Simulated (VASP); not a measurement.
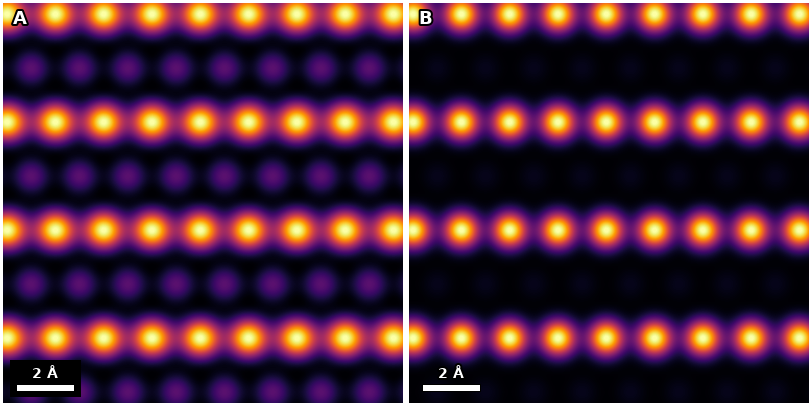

Two simulated images of the same area of TlCl (Pm-3m, No. 221) along [210], with a probe of 1.04 Å. One is incoherent Z contrast (Z^1.8 per atom), the other the projected potential of neutral atoms blurred by the probe (iDPC-like, thin sample). Brightness is counted from the darkest point of the image. Atomic positions: the geometry relaxed with VASP Kohn-Sham DFT of a periodic cell, PBE with D3(BJ), VASP PAW PBE potentials, minimal, release 54 in VASP 6.6.1.

**Which panel is which, and how can one tell?**

B is the Z-contrast image and A the potential image. The columns of 1 Cl per repeat reach about 5 % of the brightest peak (1 Tl) in B but about 26 % in A, mainly since the potential grows much more slowly with atomic number. The Cl columns show clearly in A alone.

Timing: the PBE+D3(BJ) cell relaxation behind this (2 atoms in its input) needed 41 s (wall time) on one MPI rank of Intel Xeon 6975P-C (Granite Rapids). The host was shared, so the time is rough.
